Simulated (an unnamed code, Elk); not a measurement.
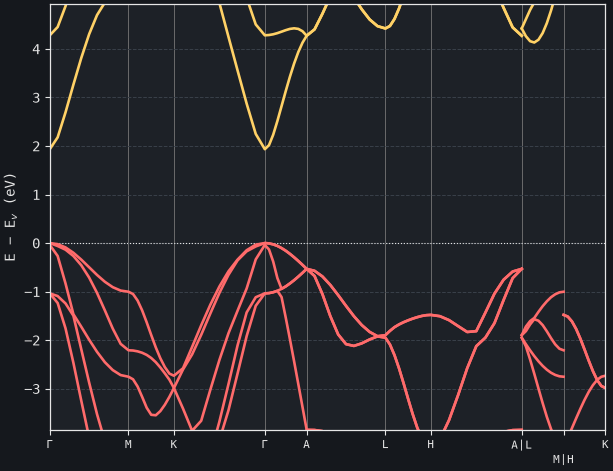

Band structure. Energies are counted from the top of the valence band.

### Which of these calculations gave it?
A. rocksalt MgO, space group Fm-3m, 2 atoms in the primitive cell (cubic a = 4.194 Å); r2SCAN0
B. wurtzite GaN, space group P6_3mc, 4 atoms in the cell, relaxed with r2SCAN (a = 3.183 Å, c = 5.184 Å (hexagonal axes)); PBE
C. C, space group P6_3/mmc (No. 194), 8 atoms in the cell (a = 2.522 Å, c = 8.237 Å (hexagonal axes)); RPBE
D. RhPd, space group R-3m (No. 166), 2 atoms in the primitive cell (a = 2.758 Å, c = 13.486 Å (hexagonal axes)); PBEsol

B. A semiconductor. The gap along this path is 1.93 eV and direct: both edges lie at Γ. Two bands meet at the valence-band top at Γ: it is doubly degenerate (spin aside). The next level lies only 0.04 eV lower. The direct gaps are 6.32 eV at L, 1.93 eV at Γ and 4.80 eV at A. A hexagonal (primitive) lattice: the path Γ–M–K–Γ–A–L–H–A|L–M|H–K runs through the special points of its Brillouin zone.

Computed with the unnamed code: PBE, unnamed-code PAW set, no spin polarisation, no spin-orbit coupling, 12×12×6 k mesh, 420 eV cutoff, Fermi-Dirac smearing of 0.02 eV.

LDA, GGA and most meta-GGA functionals understate gaps. The cell is at 6 GPa in this functional.
